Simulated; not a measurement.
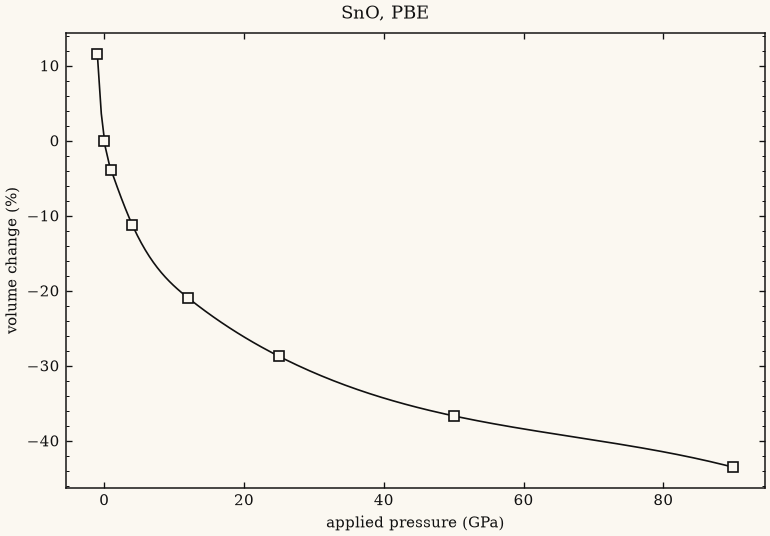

The figure shows the volume change against applied pressure for SnO, space group P4/nmm (No. 129).

Starting cell:
```
Sn O
1.0
     3.86830    0.00000    0.00000
     0.00000    3.86830    0.00000
     0.00000    0.00000    5.06620
Sn O
2 2
Direct
  0.00000 0.50000 0.22880
  0.50000 0.00000 0.77120
  0.50000 0.50000 0.00000
  0.00000 0.00000 0.00000
```

How it was computed, with an electronic-structure code: volume, enthalpy and cell of a crystal along a series of hydrostatic pressures at zero temperature, keeping its symmetry; changes are against the given cell; the k mesh follows the cell and the gap; plane waves with PAW datasets, Γ-centred k mesh; energies extrapolated to zero smearing. Level: PBE, no spin polarisation.

- wave cutoff: 420 eV
- occupations: Gaussian
- k mesh at zero pressure: 10×10×8
- smearing width at zero pressure: 0.01 eV

From this curve and the settings, what does the calculation give for the change of a, change of c and enthalpy change at the same points?

The change of a falls from 0.43 % at applied pressure −1 GPa to −12.02 % at 90 GPa. The change of c falls from 10.64 % at applied pressure −1 GPa to −27.06 % at 90 GPa. The enthalpy change rises from −0.12 eV/atom at applied pressure −1 GPa to 7.17 eV/atom at 90 GPa.

| applied pressure (GPa) | change of a (%) | change of c (%) | enthalpy change (eV/atom) |
| --- | --- | --- | --- |
| −1 | 0.43 | 10.64 | −0.12 |
| 0 | 0.00 | 0.00 | 0.00 |
| 1 | −0.38 | −3.23 | 0.12 |
| 4 | −1.38 | −8.72 | 0.44 |
| 12 | −3.79 | −14.63 | 1.23 |
| 25 | −6.32 | −18.81 | 2.38 |
| 50 | −9.29 | −23.07 | 4.36 |
| 90 | −12.02 | −27.06 | 7.17 |

Note: a crossing between the sampled k points may be missed; far from the equilibrium volume; narrow smearing for a metal.

Timing: 8 timed runs behind this (inputs of 4 atoms) needed 65 s to 2.7 min of wall time each (median 88 s), on one thread of Intel Xeon Platinum 8375C (Ice Lake) or Intel Xeon Platinum 8488C (Sapphire Rapids). Among them: PBE cell relaxation, 1.9 min. Launch command: `dft run input.yaml --threads 1 --pin off --max-ram 2560MiB --backend cpu --events-out ev --progress --plain --runs-dir out`. The hosts were shared with other jobs. The program was a development build.
